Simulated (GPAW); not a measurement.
```
CELL_PARAMETERS angstrom
5.41090 0.00000 0.00000
0.00000 3.74880 0.00000
-1.22942 0.00000 9.36363
ATOMIC_POSITIONS crystal
Zr 0.71500 0.75000 0.34400
Zr 0.28500 0.25000 0.65600
Se 0.11200 0.75000 0.83100
Se 0.88800 0.25000 0.16900
Se 0.54400 0.75000 0.82600
Se 0.45600 0.25000 0.17400
Se 0.23800 0.75000 0.44600
Se 0.76200 0.25000 0.55400
```

Space group P2₁/m.

These are results of Kohn-Sham DFT of a periodic cell, PBEsol, PAW data sets made by gpaw-setup for the functional in GPAW 26.7.0, not measurements.

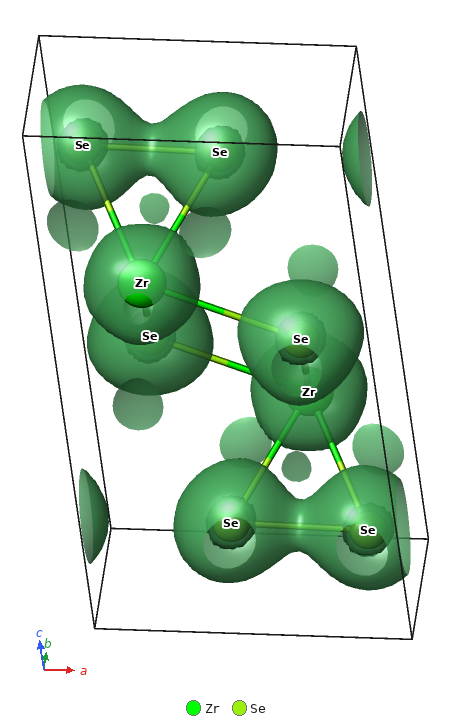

ZrSe3. Isosurface of the valence charge density (pseudo) at 0.5 e/Å³ (green), seen at an oblique angle. Sticks mark near contacts.

Core electrons are frozen (PAW), and the valence fields are smoothed inside the atomic spheres.

What does this surface tell about the bonding?

At this value the density breaks into separate islands; it holds about 65 % of the electrons treated as valence. It bridges the sampled Se–Se (2.34 Å) contacts, where the density stays above the isovalue. It is pinched off along the sampled Zr–Se (2.72 Å) and Zr–Se (2.87 Å) contacts. On the grid the lowest density along these lines, outside the cores, is 0.65 e/Å³ (Se–Se, 2.34 Å), 0.37 e/Å³ (Zr–Se, 2.72 Å) and 0.27 e/Å³ (Zr–Se, 2.87 Å).

Metal or insulator at this level of theory?

It is gapped, with a Kohn–Sham gap of 0.53 eV on the k-point mesh, an upper bound to the gap of this method.

Time and hardware: the PBEsol single point behind this (8 atoms in its input) took 6.5 min of wall time on one thread of Arm Neoverse V1. The host was shared, so the time is rough.
